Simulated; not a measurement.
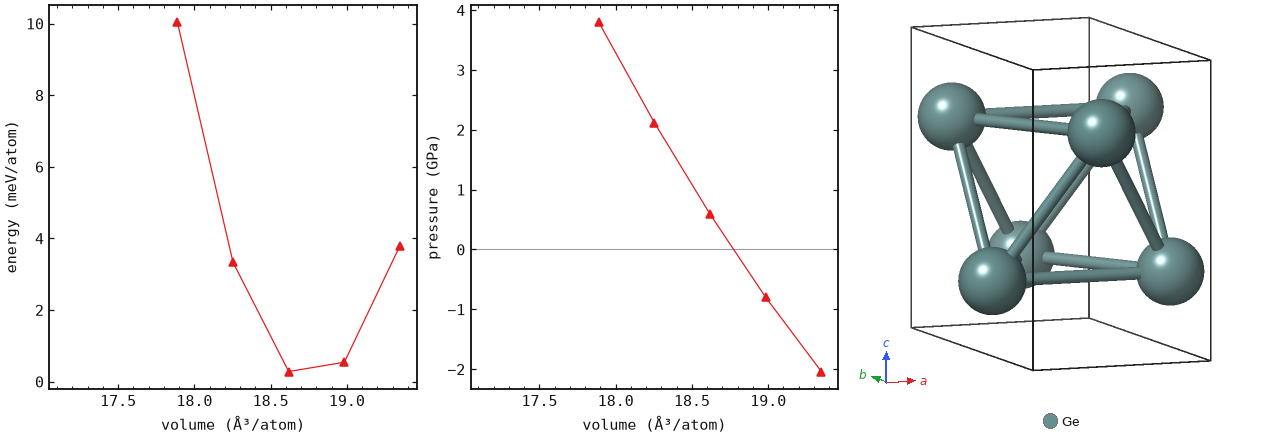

The plot gives the computed energy and pressure against volume for Ge, space group Cmcm (No. 63). The conventional cell is drawn beside the plot.

Cell as given: a = 2.991 Å, b = 2.991 Å, c = 4.728 Å, α = 90.00°, β = 90.00°, γ = 120.33°; 2 atoms.

Computed with an electronic-structure code: plane-wave DFT, no spin polarisation; energies at scaled volumes of the given cell, shape and fractions fixed, counted from the fit's minimum, third-order Birch-Murnaghan fit. Level: r2SCAN.

k mesh 10×10×6; occupations Fermi–Dirac; smearing width 0.05 eV; potentials built-in PAW; wave cutoff 500 eV; density cutoff 2000 eV.

The points at volume 17.16 Å³/atom and 17.52 Å³/atom are left out of the plot. What values does the calculation give there?

```json
{"volume (Å³/atom)": "17.16", "energy (meV/atom)": "36.00", "pressure (GPa)": "7.72"}
{"volume (Å³/atom)": "17.52", "energy (meV/atom)": "20.79", "pressure (GPa)": "5.67"}
```

Keep in mind: the atomic fractions, and in a volume scan the shape, are frozen while scaling, which makes layered, chain and framework solids too stiff.

Time and hardware: a run of the r2SCAN equation of state behind this (2 atoms in its input) took 41 s (wall time) on 2 threads of Intel Xeon at 2.7 GHz. The host was shared, so the time is rough. The program was a development build.
